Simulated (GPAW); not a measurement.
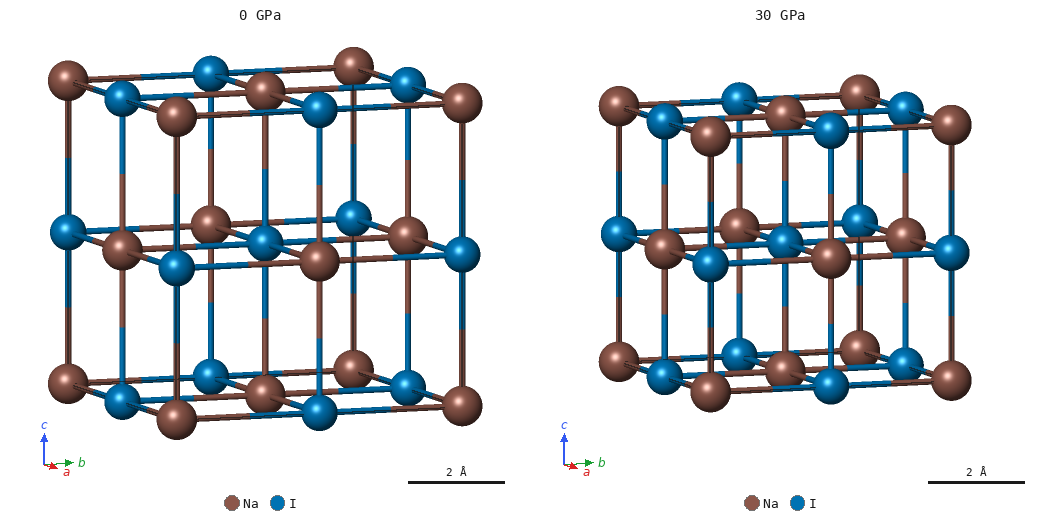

NaI, rock salt (NaCl type), space group Fm-3m (No. 225), relaxed (cell and atoms) under a series of hydrostatic pressures; the conventional cell is drawn at the lowest and the highest, to one scale (sticks follow a distance rule). The start was a structure as deposited in the Crystallography Open Database.

Alike in all runs: GPAW 26.7.0; functional PBEsol; potentials PAW data sets generated in the run's folder for this functional; cutoff 800 eV; k mesh 7 × 7 × 7 on the run's cell of 2 atoms; occupations fermi-dirac, width 0.05 eV; no spin polarisation; no spin-orbit coupling.

```tsv
pressure (GPa)	volume (Å³/atom)	a (Å)
0.0	32.816	6.403
1.9	30.007	6.215
5.0	27.282	6.021
10.0	?	?
19.9	21.552	5.566
30.0	19.691	5.401
```

**What equation of state do the given rows imply, and what volume does it predict for the missing row?**

The fit gives V0 = 32.82 Å³/atom, B0 = 18 GPa and B0′ = 4.7, which puts the volume at 10.0 GPa at 24.59 Å³/atom. The run gave volume 24.585 Å³/atom; a 5.815 Å.

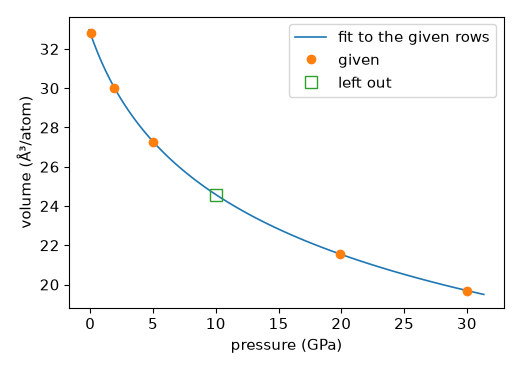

Volume against pressure, with the fit. The structure was kept in its own symmetry, so a change to another phase within this range wouldn't be seen. The gaps aren't listed, since this mesh can miss the band edges.

Caveat: later steps reuse the first step's grids.

Timing: 6 timed runs behind this (PBEsol cell relaxation; inputs of 2 atoms) needed 42 to 68 s of wall time each (median 64 s), on one thread of Arm Neoverse V2. The hosts were shared, so the times are rough.
